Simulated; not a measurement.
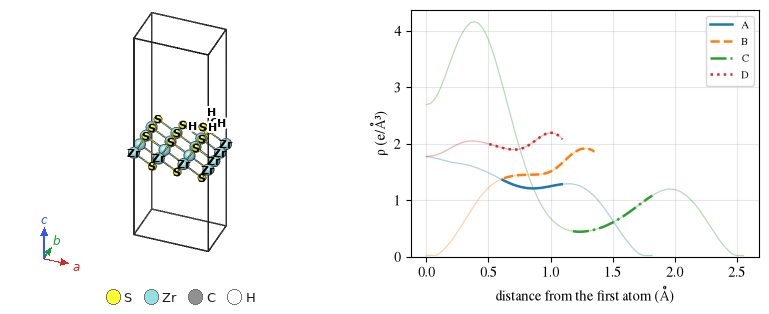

The picture shows: Zr9H4CS19 (slab). Valence pseudo-density along straight lines between neighbouring atoms. Thin, pale parts lie inside the atomic spheres. The structure is drawn too.

The calculation used DFT PBE+D3(BJ), scalar-relativistic, plane waves, PAW.

In a PAW calculation such maps are meaningful between the atoms, not at the nuclei.

Question: Which curve belongs to which contact (C–H, C–S, S–H and Zr–S)? The first atom named is at distance zero.

Answer: Curve A: C–S (1.82 Å): the density is about 1.2 e/Å³ at the midpoint. Curve B: S–H (1.35 Å): ρ at the midpoint is about 1.4 e/Å³. Curve C: Zr–S (2.55 Å): ρ is about 0.45 e/Å³ halfway. Curve D: C–H (1.10 Å): the density is about 2 e/Å³ at the midpoint.

The PBE+D3(BJ) single point behind this (33 atoms in its input) took 17 s of wall time on 4 threads of Intel Xeon 6975P-C (Granite Rapids), with a peak memory of 6.9 GiB. The host was shared, so the time is rough. The program was a development build.
